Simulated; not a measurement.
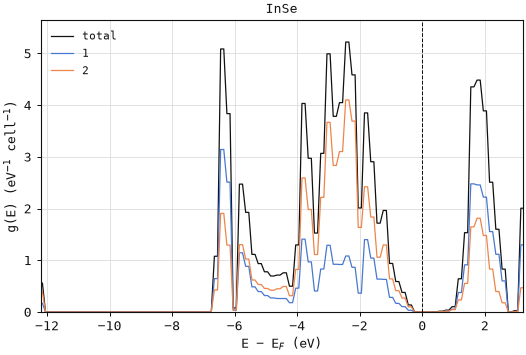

Density of states. Energies are counted from the Fermi level. The partial curves are projected on atomic shells.

Calculation on InSe, space group R3m, 4 atoms in the primitive cell; a = 4.000 Å, c = 25.320 Å (hexagonal axes).

PBE with D3(BJ)+ATM dispersion, all-electron LAPW, relativistic spinors, non-collinear spin, ferromagnetic start that ends with little or no moment, spin-orbit coupling, 6×6×6 k mesh in the self-consistent step, Gaussian smearing of 0.1 eV.

The numbered curves are projections. Which is which? The candidates: In, Se.

Answer. 1 is In; 2 is Se.

Is there a gap at the Fermi level, and how wide?

Answer. There is a gap; over the k points computed it is 0.42 eV.

The density of states comes from the program's own step for it, whose mesh and broadening can differ from those of the self-consistent step. LDA, GGA and most meta-GGA functionals understate gaps.

A run of the calculation behind this (4 atoms in its input) took 5.6 min on 2 threads of Intel Xeon 6975P-C (Granite Rapids), with a peak memory of 1.7 GiB. The host was shared with other jobs. The program was a development build.
